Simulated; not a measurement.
## Electronic structure of AlN in real space

```
CELL_PARAMETERS angstrom
3.31212 0.00000 0.00000
-1.65606 2.86838 0.00000
0.00000 0.00000 4.18756
ATOMIC_POSITIONS crystal
Al 0.66667 0.33333 0.25000
Al 0.33333 0.66667 0.75000
N 0.66667 0.33333 0.75000
N 0.33333 0.66667 0.25000
```

Space group P6₃/mmc; a structure from a database of computed crystals, not necessarily the ambient phase; computed pressure about −6 GPa in this cell.

All numbers below come from Kohn-Sham DFT of a periodic cell, HSE06, built-in PAW.

The density is the valence pseudo-density of a PAW calculation; it isn't the true density close to the nuclei.

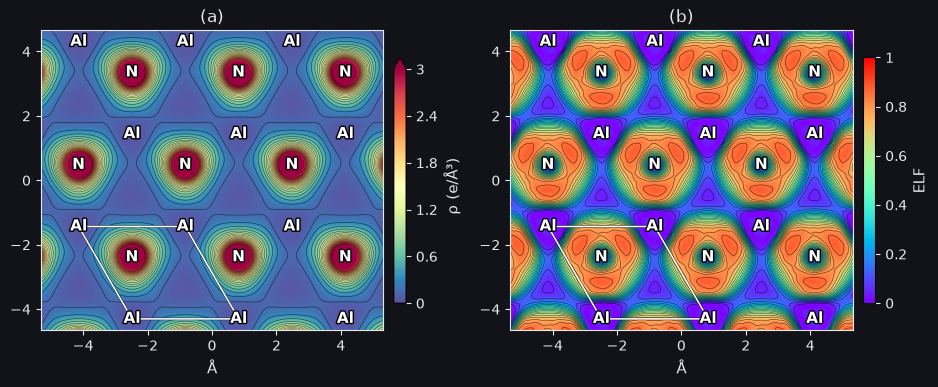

Figure 1. (a) valence charge density (pseudo); (b) ELF on the (001) plane of the conventional cell.

> Describe what can be read from this map.

- The plane passes through Al and N nuclei.
- Al–N (1.91 Å): the density is about 0.66 e/Å³ at the midpoint; the ELF peaks at about 0.90 in the valence shell of N, 0.8 Å from its nucleus, and is about 0.85 at the midpoint.
- Between the atoms the lowest density in this plane is 0.06 e/Å³.

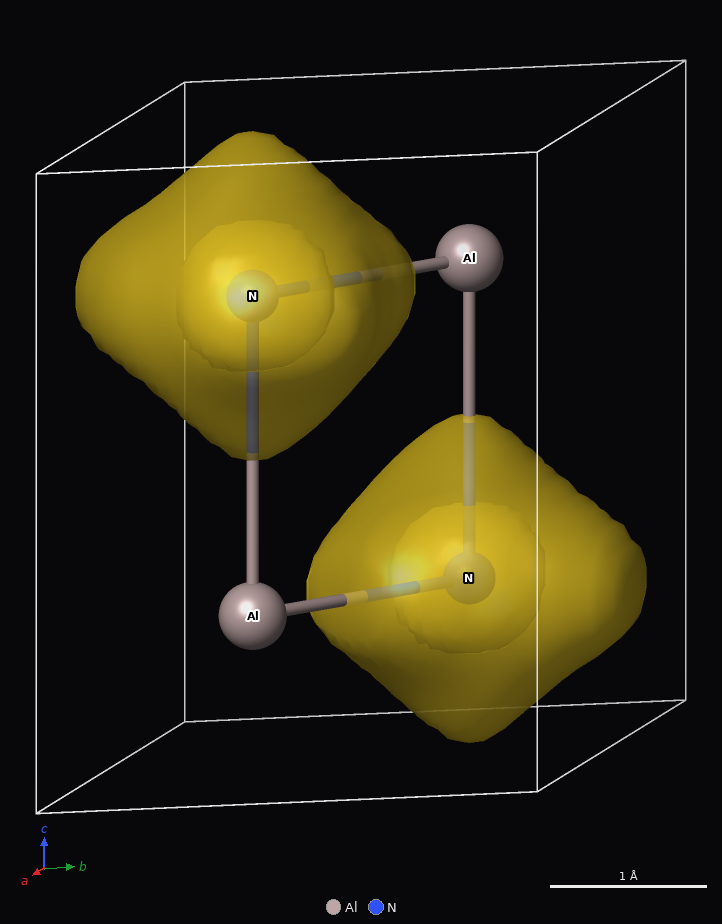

Figure 2. Isosurface of the ELF at 0.75 (yellow), seen slightly off an axis. Only the valence region is drawn (cores and ρ < 0.01 e/Å³ removed). Sticks mark near contacts.

> Identify the bonds, lone pairs and shells in this picture.

The ELF exceeds this value in two regions on N in which the atom's valence shell and bonds are merged, counted in one cell of 4 atoms. Regions shared between cells count once. Profiles from the grid: Al–N (2.09 Å): the ELF peaks at about 0.85 in the valence shell of N, 0.8 Å from its nucleus, and is about 0.75 at the midpoint.

> Does the calculation give a band gap?

It is gapped, with a Kohn–Sham gap of 4.5 eV on the k-point mesh, an upper bound to the gap of this method.

Run time: the HSE06 band structure behind this (4 atoms in its input) took 48 s of wall time on one NVIDIA H100 GPU, with 2 threads of AMD EPYC 7R13 (Zen 3). The host was shared with other jobs. The program was a development build.
